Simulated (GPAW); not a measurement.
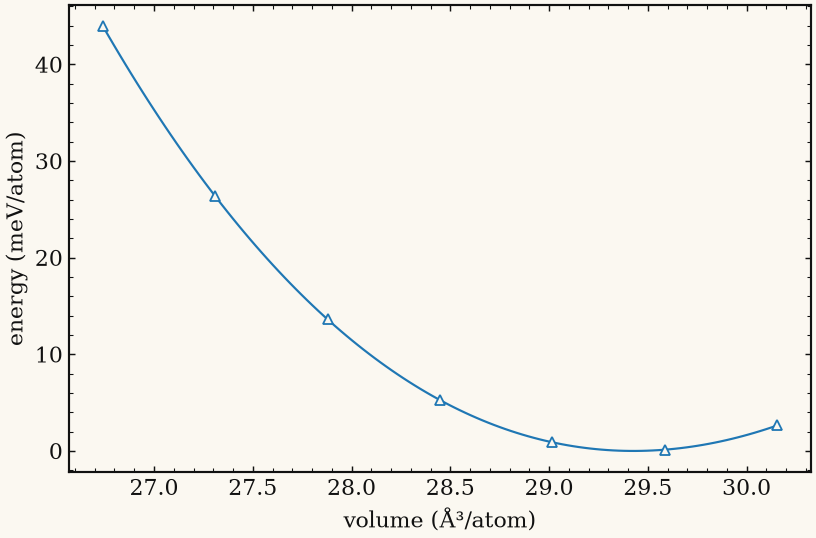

Plotted: energy against volume for TmSb, space group Fm-3m (No. 225).

Cell as given: a = 4.317 Å, b = 4.317 Å, c = 4.317 Å, α = 60.00°, β = 60.00°, γ = 60.00°; 2 atoms.

Computed with GPAW 26.7.0: PAW DFT in plane waves, on a grid or in atomic orbitals, collinear spins; energies at scaled volumes of the given cell, shape and fractions fixed, counted from the fit's minimum, third-order Birch-Murnaghan fit. Level: PBE with D4, collinear spin.

k mesh 5×5×5; occupations Fermi–Dirac; smearing width 0.05 eV; potentials GPAW PAW data sets (gpaw data 1.2.1); wave cutoff 800 eV; program settings basis pw.

This calculation gives: equilibrium volume 29.43 Å³/atom and bulk modulus 48.9 GPa.

Now the level changes from PBE with D4 to r2SCAN with D4. What happens?

The equilibrium volume rises from 29.43 to 29.94 Å³/atom (+1.7 %) and the bulk modulus rises from 48.9 to 52.5 GPa (+7.4 %).

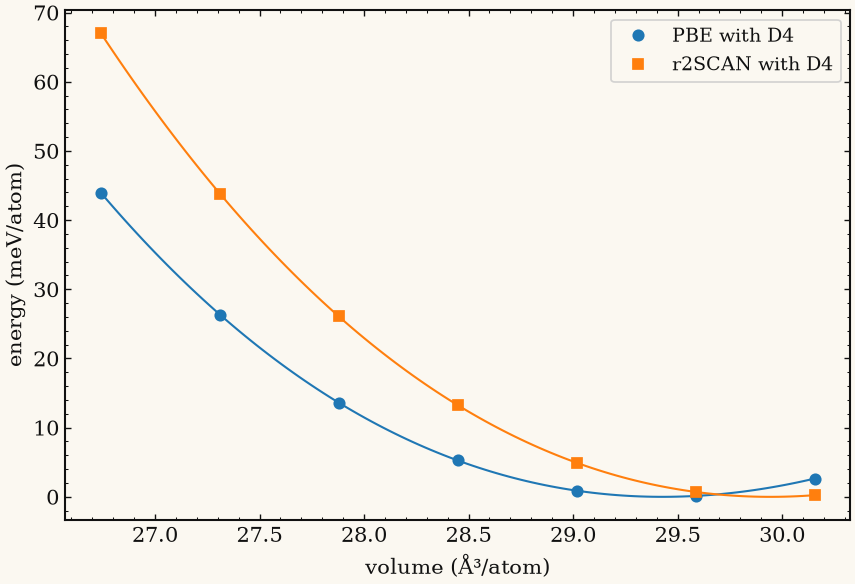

The two results together.

For PBE with D4, limits of the calculation: compensation charges of f shells cut short; may lie on a higher state.

For r2SCAN with D4, limits of the calculation: compensation charges of f shells cut short; the fit and the printed pressures may not fully agree, or the minimum may lie near the end of the range; may lie on a higher state.

V0 and the bulk modulus come from third-order Birch–Murnaghan fits.

Wall time of the runs with 2 atoms in the input: PBE+D4 equation of state, 5.3 min on one thread of Intel Xeon 6975P-C (Granite Rapids); r2SCAN+D4 equation of state, 33 min on one thread of Arm Neoverse V1. This isn't a like-for-like benchmark. The hosts were shared, so the times are rough.
